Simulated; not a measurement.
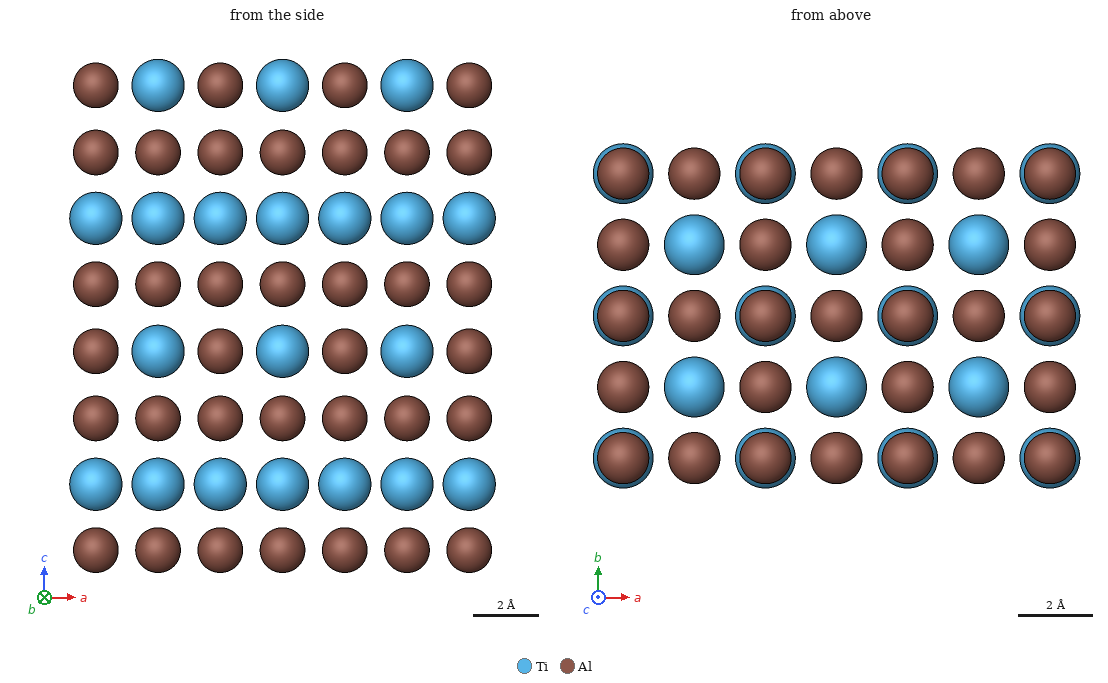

A spheres-only picture of a periodic slab, seen from the side and from above. The surface normal points up in side views; the vacuum is left out. 3×2 cells are drawn in the plane, with atoms at the edges repeated.

The cell holds 6 Ti, 10 Al.

**Which atoms form the outer planes?**

The top face ends in Al and Ti, the bottom face in Al. The faces differ, so the slab can carry a dipole.

**What is the slab's thickness, atom centre to atom centre?**

About 15 Å from the lowest to the highest atom.

**Name the atomic layers in order from the top face down.**

Eight planes: TiAl / Al / Ti / Al / TiAl / Al / Ti / Al.

The starting point was a structure listed in the Materials Project. The crystal was then opened or pressed together across a cut. The program was used for an electronic-structure calculation on it.

At this level of theory the run's own cell isn't at rest (forces up to 0.9 eV/Å), so its distances can differ from those at equilibrium, the more so the softer the solid.

Timing: the PBEsol single point behind this (16 atoms in its input) took 38 s of wall time on 2 threads of Arm Neoverse V2, with a peak memory of 0.95 GiB. The host was shared, so the time is rough. The program was a development build.
